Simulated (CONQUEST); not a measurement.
Converge calculation, with input and output: PtS₂

PtS₂ (P1, 6 atoms in the cell), computed with Kohn-Sham DFT of a periodic cell, PBE, PseudoDojo NC PBE, no spin polarisation (CONQUEST 1.3).

The structure derives from an entry of the Crystallography Open Database. It belongs to a series of runs on one base structure; here: basis = DZ.

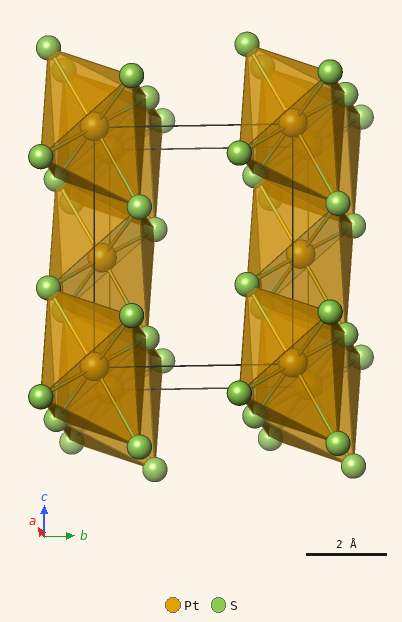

**Figure 1.** The input geometry (polyhedral view of the cell of the calculation, seen at an oblique angle; polyhedra are completed across the faces of the cell).

### Summary

| quantity | value |
| --- | --- |
| outcome | converged |
| space group (tolerance 0.01 Å) | P1 (1) |
| electrons treated | 60 |
| free energy | −8303.7855 eV |
| Fermi energy of the self-consistent step | −4.331 eV |
| gap on the k-point mesh | 0.62 eV |
| pressure | 23.25 GPa |
| largest force (length of the vector) | 3.381 eV/Å |
| hardware | 1 thread of Intel Xeon @ 2.50GHz (Skylake/Cascade Lake), 16 GiB of memory available, shared host |
| wall time | 43 s |
| peak memory | 0.53 GiB |

Points of doubt noted for this run: small atomic basis. Spin–orbit coupling is left out, which matters for Pt. The cell is under a pressure of 23 GPa at this level, so it is not at its equilibrium volume.

### The input
```
IO.Title PtS2
IO.Coordinates coords.dat
IO.FractionalAtomicCoords T
IO.Iprint 2
IO.Iprint_init 1
General.NumberOfSpecies 2
General.PseudopotentialType hamann
AtomMove.TypeOfRun static
AtomMove.FullStress T
Grid.GridCutoff 120
DM.SolutionMethod diagon
Diag.MPMesh T
Diag.GammaCentred T
Diag.MPMeshX 6
Diag.MPMeshY 4
Diag.MPMeshZ 3
Diag.kT 0.00183747
minE.SCTolerance 1e-6
SC.MaxIters 100
IO.AtomChargeOutput T
%block ChemicalSpeciesLabel
1 195.080 Pt
2 32.070 S
%endblock
```

Launch command:
```bash
OMP_NUM_THREADS=1 Conquest
```

### Log
```
Simulation cell dimensions:     6.6957 a0 x     9.5220 a0 x    11.5973 a0

      Atomic coordinates (a0)
         Atom         X         Y         Z  Species
            1    0.0134    0.0033    0.0508        1
            2    3.3612    0.0033    5.8494        1
            3    3.3236    7.3239    9.6858        2
            4    6.6714    7.3239    3.8872        2
            5    3.3290    2.1575    1.9281        2
            6    6.6768    2.1575    7.7267        2

         Monkhorst-Pack mesh:   6 x   4 x   3 gamma-centred
        This calculation includes non-local pseudopotentials,
         with a maximum core radius of      7.29280361

    Job title: PtS2
    Job to be run: static calculation

    Ground state search:
      Support functions represented with PAO basis
      1:1 PAO to SF mapping
      Non-spin-polarised electrons
      Solving for the K matrix using diagonalisation
      Using Fermi-Dirac smearing

    Integration grid size:     36 x   48 x   60

    Integration grid spacing:  0.186 a0 x 0.198 a0 x 0.193 a0

    Number of species:  2
    --------------------------------------------------------
    |   #  mass (au)  Charge (e)  SF Rad (a0)  NSF  Label  |
    --------------------------------------------------------
    |   1    195.080      18.000        7.538   16  Pt     |
    |   2     32.070       6.000        6.348    8  S      |
    --------------------------------------------------------
          SCF tolerance:                 0.00000100
          SCF iterations:               100

    The functional used will be GGA PBE96

           radial cut-off to be used is taken to be max PAO cut-off radius for this species:    7.292804

           greatest ang. mom. for making density from PAOs:  2

           radial cut-off to be used is taken to be max PAO cut-off radius for this species:    6.083497

           greatest ang. mom. for making density from PAOs:  1
    Minimum blocs/proc is     1620. Maximum blocs/proc is     1620
    set_atom_dens: In set_atomic_density, electrons :      60.000000000000
 matrix_size & matrix_size_padH =           64          64

    Screened ion int: energy:    -235.584425518764 Ha

    new_SC_potl: Starting.  Tolerance:  0.10000E-05

    PulayMixSC: Starting Pulay mixing, A_up =  0.500 A_dn =  0.500
    PulayMixSC: Spin non-polarised calculation.
          Harris-Foulkes Energy            :      -305.294824452195087 Ha
          (TS=0 as O(N) or entropic contribution is negligible)
          DFT Total Energy                 :      -304.794417779947935 Ha
          Total number of electrons        :        60.000000000001251
    PulayMixSC: Pulay iteration     1 residual:              0.48610E-02
          Harris-Foulkes Energy            :      -305.278934789710604 Ha
          GroundState Energy (E-(1/2)TS)   :      -305.279196266884981 Ha
          Free Energy (E-TS)               :      -305.279457744059300 Ha
          DFT Total Energy                 :      -304.826921159556264 Ha
          Total number of electrons        :        60.000019563761924
    PulayMixSC: Pulay iteration     2 residual:              0.38380E-02
          Harris-Foulkes Energy            :      -305.160680326403849 Ha
          GroundState Energy (E-(1/2)TS)   :      -305.160680905769880 Ha
          Free Energy (E-TS)               :      -305.160681485135854 Ha
          DFT Total Energy                 :      -305.154865220037152 Ha
          Total number of electrons        :        60.000024610640054
    PulayMixSC: Pulay iteration     3 residual:              0.92758E-03
          Harris-Foulkes Energy            :      -305.158943173192029 Ha
          GroundState Energy (E-(1/2)TS)   :      -305.158945286268590 Ha
          Free Energy (E-TS)               :      -305.158947399345152 Ha
          DFT Total Energy                 :      -305.157272452407483 Ha
          Total number of electrons        :        60.000035869412308
    PulayMixSC: Pulay iteration     4 residual:              0.23033E-03
          Harris-Foulkes Energy            :      -305.158600444531999 Ha
          GroundState Energy (E-(1/2)TS)   :      -305.158602965255625 Ha
          Free Energy (E-TS)               :      -305.158605485979194 Ha
          DFT Total Energy                 :      -305.158148363897908 Ha
          Total number of electrons        :        60.000036736314001
    PulayMixSC: Pulay iteration     5 residual:              0.11438E-03
          Harris-Foulkes Energy            :      -305.158486247537894 Ha
          GroundState Energy (E-(1/2)TS)   :      -305.158488941043402 Ha
          Free Energy (E-TS)               :      -305.158491634548966 Ha
          DFT Total Energy                 :      -305.158477235280372 Ha
          Total number of electrons        :        60.000036989428438
    PulayMixSC: Pulay iteration     6 residual:              0.25786E-04
          Harris-Foulkes Energy            :      -305.158483439600218 Ha
          GroundState Energy (E-(1/2)TS)   :      -305.158486219150575 Ha
          Free Energy (E-TS)               :      -305.158488998700989 Ha
          DFT Total Energy                 :      -305.158483379071356 Ha
          Total number of electrons        :        60.000036144163346
    PulayMixSC: Pulay iteration     7 residual:              0.29214E-05
          Harris-Foulkes Energy            :      -305.158483597962061 Ha
          GroundState Energy (E-(1/2)TS)   :      -305.158486389101995 Ha
          Free Energy (E-TS)               :      -305.158489180241929 Ha
          DFT Total Energy                 :      -305.158483563770005 Ha
          Total number of electrons        :        60.000036132553525
    PulayMixSC: Pulay iteration     8 residual:              0.13936E-05
          Harris-Foulkes Energy            :      -305.158483487699129 Ha
          GroundState Energy (E-(1/2)TS)   :      -305.158486270223591 Ha
          Free Energy (E-TS)               :      -305.158489052747996 Ha
          DFT Total Energy                 :      -305.158483485965462 Ha
          Total number of electrons        :        60.000036978408325
    PulayMixSC: Pulay iteration     9 residual:              0.28464E-06
    PulayMixSC: Reached SCF tolerance of  0.28464E-06 after      9 iterations
      | Number of electrons      =        60.000037
      |* band energy as 2Tr[K.H] =       -58.784593228626619 Ha
      |  screened ion-ion energy =      -235.584425518763965 Ha
      |  Ha correction           =         3.177868502505627 Ha
      |  XC correction           =       -13.967346571512392 Ha
      | GS Energy as E-(1/2)TS   =      -305.158486270223591 Ha
      | Free Energy as E-TS      =      -305.158489052747996 Ha
      |* Harris-Foulkes energy   =      -305.158483487699129 Ha
      |* DFT total energy        =      -305.158483485965462 Ha
      |  estimated accuracy      =        -0.000000001733667 Ha

    force: Forces on atoms (Ha/a0)
    force:  Atom   X              Y              Z
    force:     1  -0.0111285368  -0.0060697687  -0.0130148219
    force:     2  -0.0111285368  -0.0060697687  -0.0130148219
    force:     3   0.0055055635  -0.0588379057   0.0040519459
    force:     4   0.0055055635  -0.0588379057   0.0040519459
    force:     5   0.0053321285   0.0648878129   0.0091286414
    force:     6   0.0053321285   0.0648878129   0.0091286414

    force: Maximum force :        0.06488781(Ha/a0) on atom         6 in y direction
    force: Force Residual:        0.05215647 Ha/a0
    force: Total stress:        -25.78867909     0.03427597     0.03562449 GPa
                             0.03427597   -19.81390206    -0.81874416
                             0.03562449    -0.81874416   -24.15880701
    force: Average pressure:     23.25379605 GPa

    force: Finished force
    get_E_and_F: Change in energy during last step of electronic optimisation:  0.11026E-06

    BIBLIOGRAPHY: Please consider citing the following references in the conquest.bib file

    CONQUEST:         Bowler2002pt, Miyazaki2004, Nakata2020
    Basis:            Bowler2019
    DM:               Bowler:2006xr
    Pseudopotentials: Hamann2013, Bowler2019
    XC functional:    Perdew1996
```

### File coords.dat
```
    6.6956776048     0.0000000000     0.0000000000
    0.0000000000     9.5219519968     0.0000000000
    0.0000000000     0.0000000000    11.5972538019
6
  0.0020020000   0.0003440000   0.0043770000 1 T T T
  0.5020020000   0.0003440000   0.5043770000 1 T T T
  0.4963745000   0.7691620000   0.8351845000 2 T T T
  0.9963745000   0.7691620000   0.3351845000 2 T T T
  0.4971790000   0.2265840000   0.1662540000 2 T T T
  0.9971790000   0.2265840000   0.6662540000 2 T T T
```

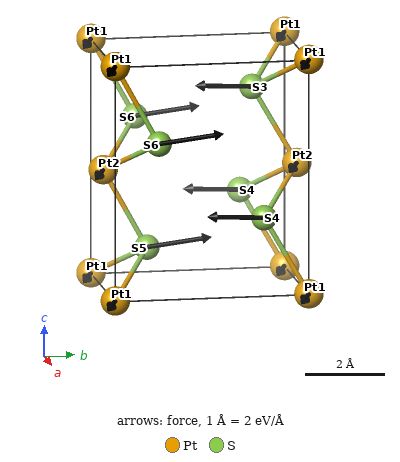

**Figure 2.** Forces on the atoms as black arrows (ball-and-stick view of the cell of the calculation, seen slightly off an axis; atoms are numbered from 1 in the order of the input). The largest act on S5, S6 (3.38 eV/Å); S3, S4 (3.05 eV/Å). The geometry is not a stationary point of this energy.

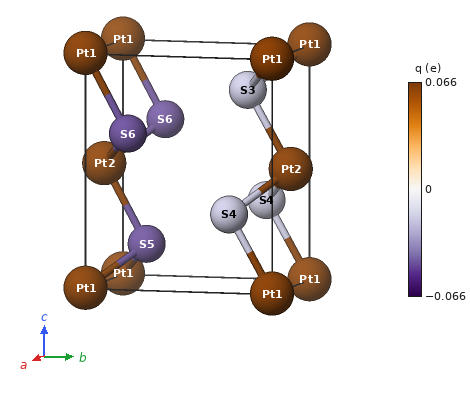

**Figure 3.** Mulliken charges, as the colour of each atom (ball-and-stick view of the cell of the calculation, seen slightly off an axis; atoms are numbered from 1 in the order of the input). By element: Pt +0.06 and S −0.05 to −0.02 e.
